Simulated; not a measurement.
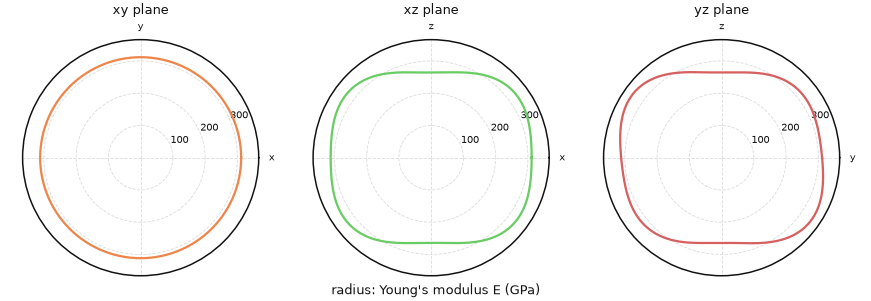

The figure shows the Young's modulus as a function of direction in the xy, xz and yz planes for Ti₂C, space group R-3m (No. 166).

Starting cell:
```yaml
crystal:
  lattice:
    - [1.52670, 0.88144, 4.78289]
    - [-1.52670, 0.88144, 4.78289]
    - [0.00000, -1.76288, 4.78289]
  atoms:
    - { symbol: Ti, position: [0.24577, 0.24577, 0.24577] }
    - { symbol: Ti, position: [0.75423, 0.75423, 0.75423] }
    - { symbol: C, position: [0.50000, 0.50000, 0.50000] }
```

Computed with an electronic-structure code: elastic stress-strain coefficients at zero temperature from small strains of the given cell, Voigt order xx yy zz yz xz xy, Cartesian axes of the cell vectors; plane waves with PAW datasets, Γ-centred k mesh. Level: PBEsol, no spin polarisation.

- wave cutoff: 420 eV
- k mesh: 18×18×18
- occupations: Fermi–Dirac
- smearing width: 0.15 eV
- ions: clamped
- strain amplitude: 0.005

This calculation gives: bulk modulus 194.3 GPa, shear modulus 128.0 GPa, least Young's modulus over all directions 263.9 GPa and largest 338.8 GPa.

Now the level changes from PBEsol to PBE, and the cell is that level's own (13.28 against 12.87 Å³/atom). Predict the effect.

The bulk modulus falls from 194.3 to 181.3 GPa (−6.7 %), the shear modulus falls from 128.0 to 119.1 GPa (−7.0 %), the least Young's modulus over all directions falls from 263.9 to 252.9 GPa (−4.2 %) and the largest falls from 338.8 to 304.2 GPa (−10 %).

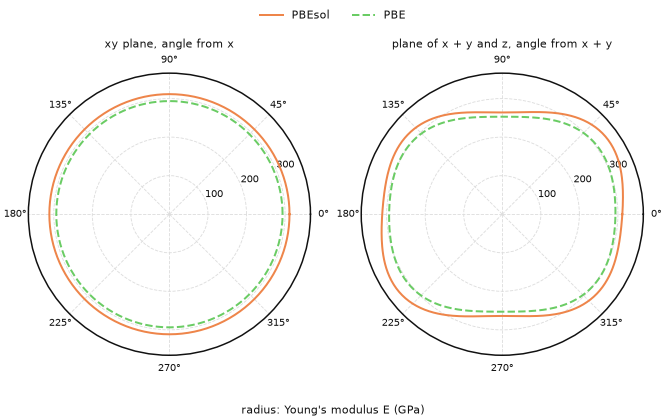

The two results together.

For both, limits of the calculation: metal sensitive to the k mesh.

Wall time of the runs with 3 atoms in the input: PBEsol elastic-constant run, 2.9 min on one thread of AMD EPYC 9R45 (Zen 5); PBE elastic-constant run, 5.5 min on one thread of AMD EPYC 7R43 (Zen 3). Launch command: `dft run input.yaml --threads 1 --pin off --max-ram 3072MiB --backend cpu --events-out ev --progress --plain --runs-dir out`. The times give a sense of scale, and aren't a controlled comparison. The hosts were shared, and the program was a development build.
